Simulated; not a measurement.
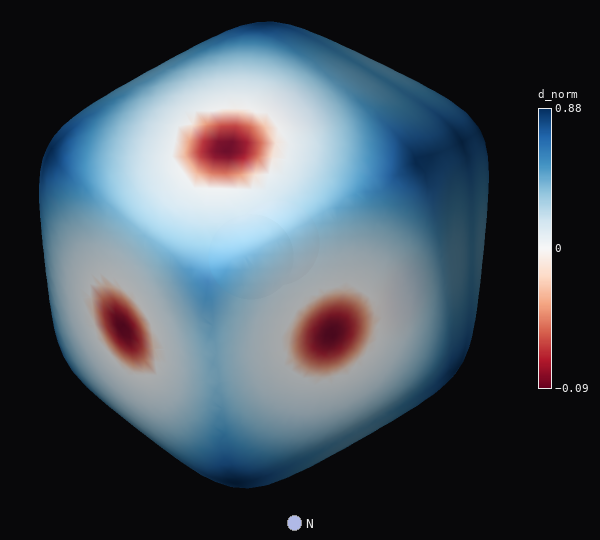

Hirshfeld surface computed for the N2 molecule in N (P6_3/mmc), coloured by d_norm.

The surface is where the fragment's share of the procrystal density (the sum of the densities of spherically averaged neutral Hartree-Fock atoms) equals one half. d_i and d_e are the distances from the surface to the nearest nucleus inside and outside; d_norm adds both, each measured against its van der Waals radius (Alvarez: N 1.66 Å), so red marks contacts shorter than the sum of radii, white equal and blue longer.

Origin of the cell: a calculation's input that goes back to an entry of the Crystallography Open Database (an earlier step may have relaxed or displaced it).

```cif
data_structure
_symmetry_space_group_name_H-M 'P 1'
_symmetry_Int_Tables_number 1
_cell_length_a 4.0500
_cell_length_b 4.0500
_cell_length_c 6.6040
_cell_angle_alpha 90.000
_cell_angle_beta 90.000
_cell_angle_gamma 120.000
_cell_volume 93.81
loop_
_atom_site_label
_atom_site_type_symbol
_atom_site_fract_x
_atom_site_fract_y
_atom_site_fract_z
_atom_site_occupancy
N1 N 0.33333 0.66667 0.33800 1
N2 N 0.66667 0.33333 0.83800 1
N3 N 0.33333 0.66667 0.16200 1
N4 N 0.66667 0.33333 0.66200 1
```

Q: Which contact with the surroundings is the closest relative to the atoms' sizes?

A: N···N at 3.17 Å, 95 % of the sum of the van der Waals radii.

Q: How is the surface shared among contacts (both directions of a pair summed)?

A: N···N 100 %.

Q: Give the size and shape of the surface.

A: It encloses about 43.5 Å³, has an area of about 62 Å² and a globularity of 0.96 (1 for a sphere).

Timing: the calculation behind this (4 atoms in its input) took 51 s of wall time on one thread (processor not recorded). The program was a development build.
